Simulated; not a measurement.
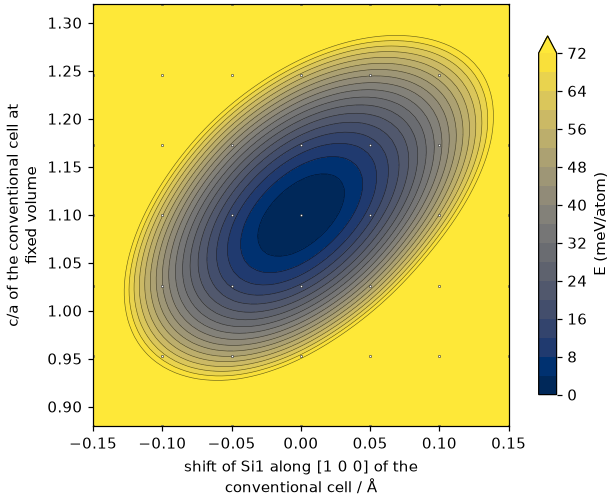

SiO2 (P3_121, No. 152; 9 atoms in the cell). The energy is mapped over a free internal coordinate and the cell. Coordinates scanned: (1) shift of Si1 along [1 0 0] of the conventional cell, Cartesian (1 0 0), its symmetry partners moved as symmetry demands (measured in the relaxed cell); (2) c/a of the conventional cell at fixed volume. Nothing is relaxed (all other coordinates fixed). Grid: 7 × 7 points. Points are written as (first, second). Energies are in meV/atom, from the lowest grid point. The calculation used an electronic-structure code, DFT PBEsol, scalar-relativistic, plane waves, PAW. Settings: cutoff 520 eV, k-mesh 6×6×4 in the order of the run's cell vectors, gaussian smearing 0.05 eV, no spin polarisation.

The picture shows filled contours, dots at the grid points, one colour for all values above the top of the scale. Between grid points the surface is interpolated.

Where is the minimum, and how stiff is the well along each coordinate?

The interpolated minimum is at the first coordinate ≈ 0.000 Å, the second coordinate ≈ 1.099. The curvatures there are about 102 eV/Å² and 54 eV, with a cross term of about −38 eV/Å (per cell of 9 atoms). Round the minimum the valley is somewhat tilted: raising the first coordinate shifts the best value of the second coordinate upwards (coupling k₁₂/√(k₁₁k₂₂) about −0.5).

PAW datasets: the set soft_1.

Cost: the run behind this (9 atoms in its input) took 9.5 min (wall time) on 2 threads of Arm Neoverse N1. Command: `dft run input.yaml --threads 2 --pin off --max-ram 4096MiB --backend cpu --events-out ev --progress --plain --runs-dir out`. The host was shared, so the time is rough. The program was a development build.
